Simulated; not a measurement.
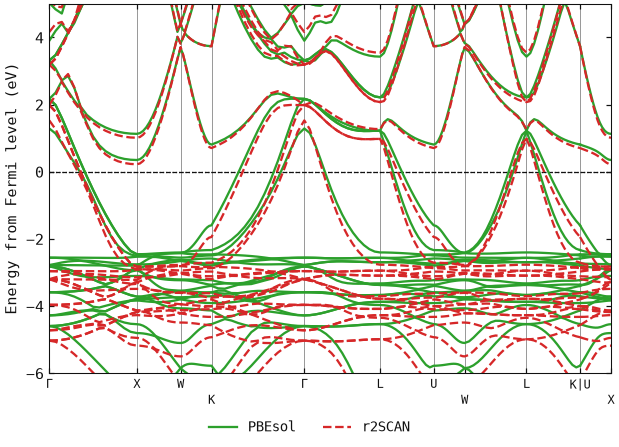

Band structures of Cu3Sn, space group Fm-3m, 4 atoms in the primitive cell (cubic a = 6.166 Å), by two methods on the same cell. Each is counted from its own Fermi level.

> What changes from one method to the other?

Both give a metal. Levels within 1 eV of the Fermi level in either run differ by 0.19 eV on average and by 0.32 eV at most (between Γ and X). Filled levels 1 to 5 eV under it lie 0.40 eV deeper on average in r2SCAN than in PBEsol.

Settings. PBEsol: built-in PAW, no spin polarisation, no spin-orbit coupling, 8×8×8 k mesh, 420 eV cutoff, Fermi-Dirac smearing of 0.05 eV. r2SCAN: built-in PAW, no spin polarisation, no spin-orbit coupling, 4×4×4 k mesh, 500 eV cutoff, Fermi-Dirac smearing of 0.05 eV.

Bands are joined in order of energy. The cell is at −6 GPa in PBEsol and −6 GPa in r2SCAN. Spin-orbit coupling is left out, which matters for Sn. The PAW data sets were made with another functional. The cell comes from a database of computed structures, and whether it is the stable form of this composition wasn't checked. r2SCAN: the k mesh is coarse, so the values aren't converged.

Wall-clock times with 4 atoms in the input: PBEsol band structure, 7.3 s; r2SCAN band structure, 8.2 s. They ran on 2 threads of Arm Neoverse V2. Launch command: `dft run input.yaml --threads 2 --pin off --max-ram 5632MiB --backend cpu --events-out ev --progress --plain --runs-dir out`. Each time covers all that its run computed. The hosts were shared, and the program was a development build.
